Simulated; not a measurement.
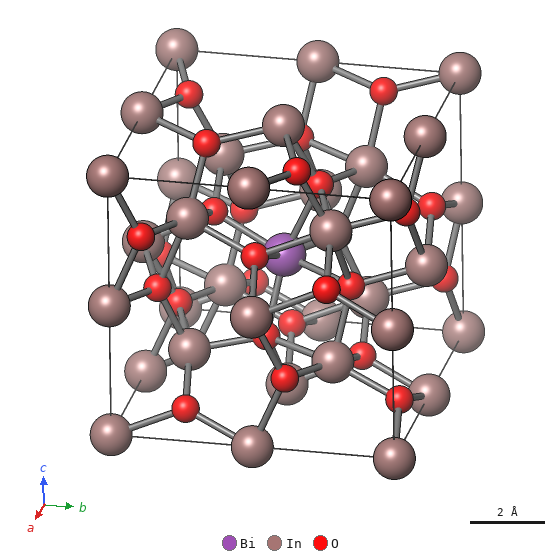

An orthographic ball-and-stick view of the structure, from a general direction. The lines enclose the supercell; boundary atoms appear with their images. The host is In₂O₃, in a cell of 40 sites, and the cell is neutral.

Q: Which defect is modelled here, and what are its neighbours?

A: Bismuth on an indium site (a substitutional impurity). It is bonded to six O at about 2.3 to 2.4 Å.

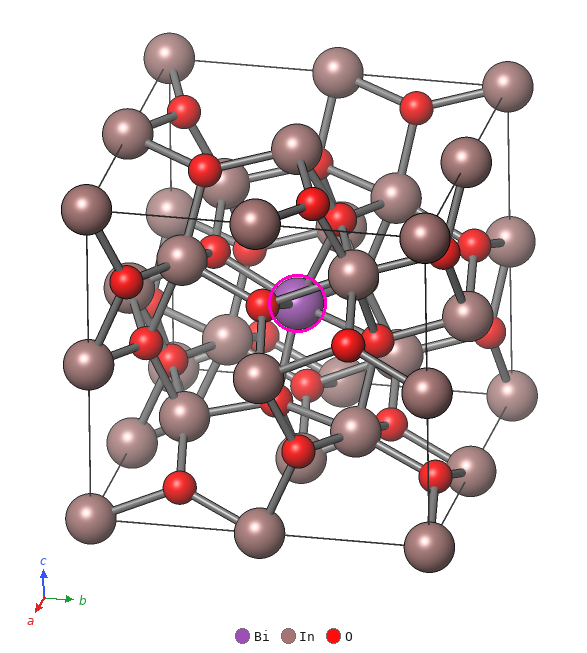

The same cell with a ring at the defect's site.

The atoms were relaxed in the host's cell with DFT PBE, scalar-relativistic, plane waves, PAW.

Cost: the PBE relaxation behind this (40 atoms in its input) needed 75 s on 4 threads of Intel Xeon Platinum 8488C (Sapphire Rapids), with a peak memory of 2.4 GiB. The machine was shared with other jobs. The program was a development build.
